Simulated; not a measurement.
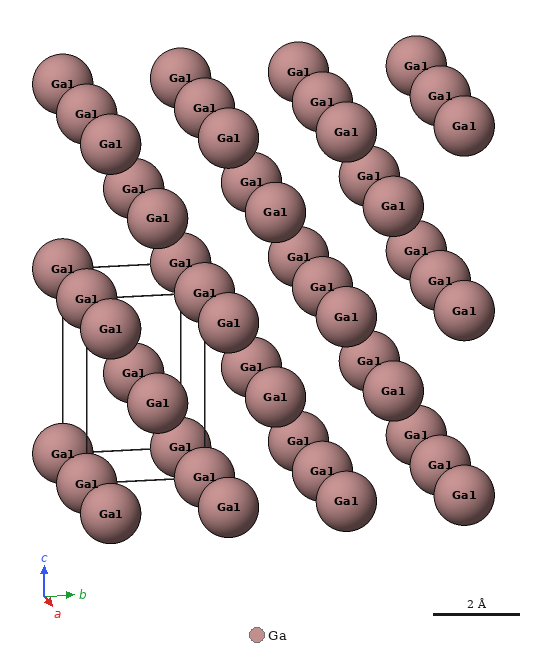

Reference structure: a symmetric starting cell of Ga. A spheres-only model of the conventional cell (2 times the calculation's cell), repeated 2 × 3 × 2 with one cell outlined, seen slightly off an axis. Lengths and directions refer to the drawn axes.

Theory: DFT PBEsol, scalar-relativistic, plane waves, PAW. Settings: plane-wave cutoff 420 eV; k-point mesh 20 × 20 × 20; occupations gaussian; smearing width 0.1 eV; no spin polarisation.

The variant: The cell is strained by +0.5 % along c and +2.0 % across it (volume +4.5 %), the atoms keeping their fractional coordinates. No relaxation follows. The starting cell wasn't computed here and needn't be at equilibrium, so the pressure needn't be due to the change alone.

Question: What is the effect?

Answer: The pressure is −2.0 GPa (not all of it need come from the change, since the unchanged cell can be under pressure at this level too). The principal stresses (compression positive) are −1.4 GPa along c and −2.3 GPa across it. All forces vanish by symmetry. Some distances before and after: Ga–Ga 2.808 → 2.864 Å. The space group stays I4/mmm (No. 139).

The changed structure in the same view:

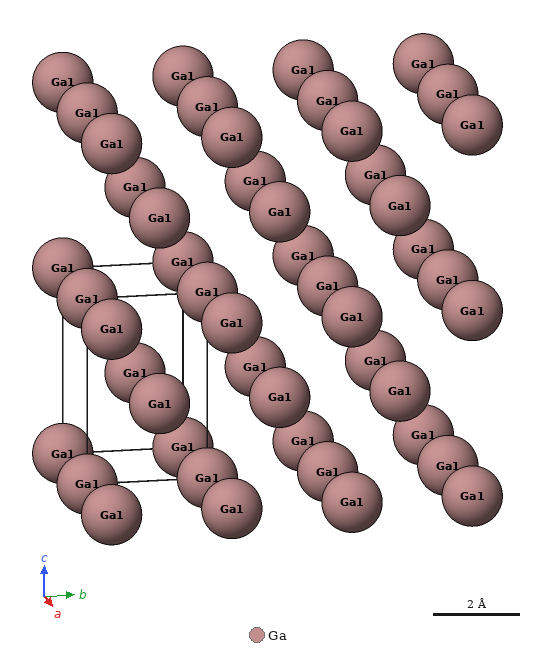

Run time: the PBEsol single point behind this took 9.1 s on one thread (processor not recorded). The program was a development build.
